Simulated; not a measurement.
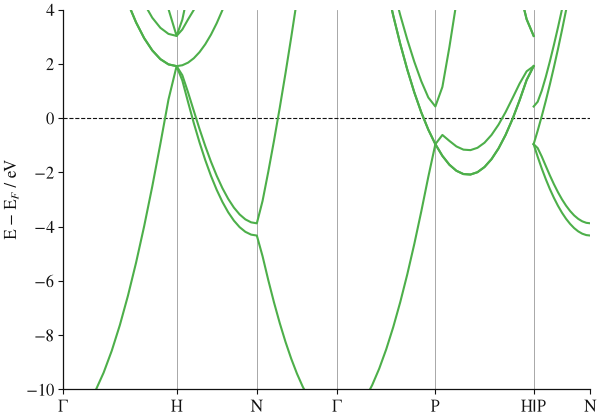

What does this figure show?

Band structure of bcc Al, space group Im-3m, 1 atom in the primitive cell (cubic a = 3.182 Å). Computed with an electronic-structure code: LDA, built-in PAW, no spin polarisation, no spin-orbit coupling, 12×12×12 k mesh, 420 eV cutoff, Fermi-Dirac smearing of 0.05 eV. Energies are counted from the Fermi level.

A metal: 3 bands cross the Fermi level along this path. Bands cross the Fermi level on every line of the path. At P the nearest levels lie 0.96 eV below and 0.43 eV above the Fermi level.

The PAW data sets were made with another functional. This isn't the form of Al at room conditions, which is fcc.

Run time: the LDA band structure behind this took 0.5 s (wall time) on 2 threads of Arm Neoverse V2, with a peak memory of 0.24 GiB. The host was shared with other jobs. The program was a development build.
